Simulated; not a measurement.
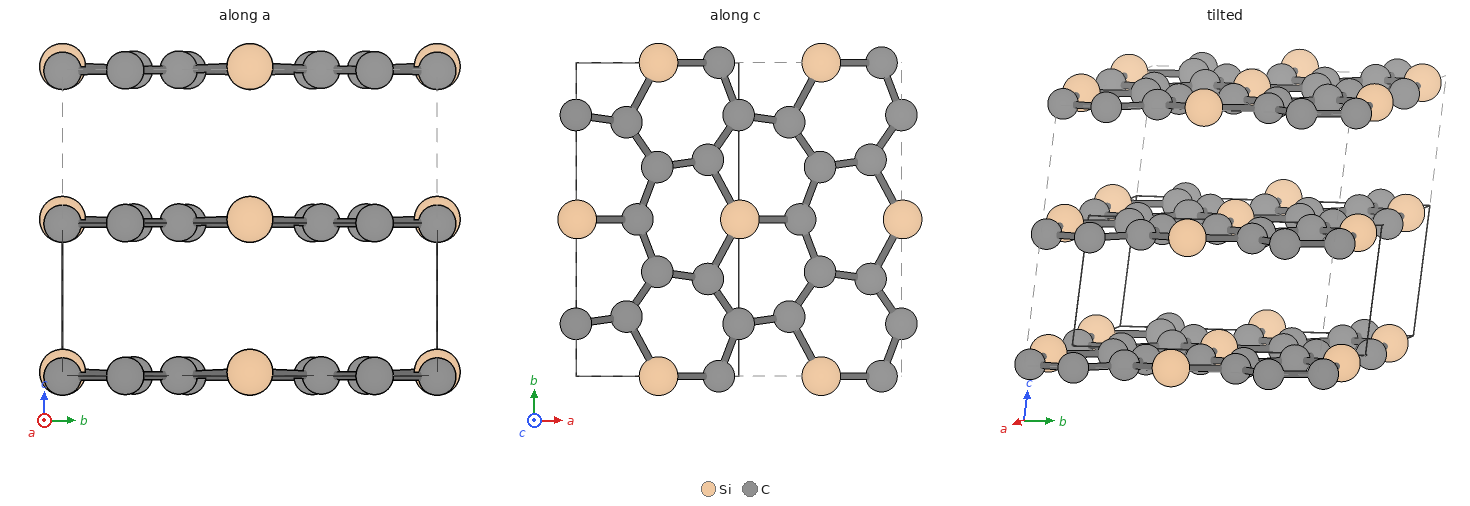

Ball-and-stick representation of a periodic structure, projected along the a axis, along the c axis and slightly off an axis. The structure is repeated 2×1×2 times; solid lines mark one conventional unit cell.

Caption:

- Its composition is SiC₅.
- The structure has Cm (No. 8) symmetry and a base-centred monoclinic lattice.
- With Z = 2, the cell contains 2 Si, 10 C.
- The Si atoms are each bonded to three C in a trigonal planar arrangement. C takes three kinds of site: 4b with three C in a trigonal planar arrangement; 2a with two C and one Si; 4b with two C and one Si.
- The contacts within bonding distance build SiC5 layers parallel to (001).

The starting point was a structure listed in the Materials Project, with elements exchanged, so it need not be a known form of the compound. Atoms and cell were optimised with DFT PBE+D3(BJ), scalar-relativistic, plane waves, PAW.

Cost: the PBE+D3(BJ) cell relaxation behind this (6 atoms in its input) needed 1.9 min on one thread of Intel Xeon 6975P-C (Granite Rapids), with a peak memory of 0.58 GiB. The host was shared with other jobs. The program was a development build.
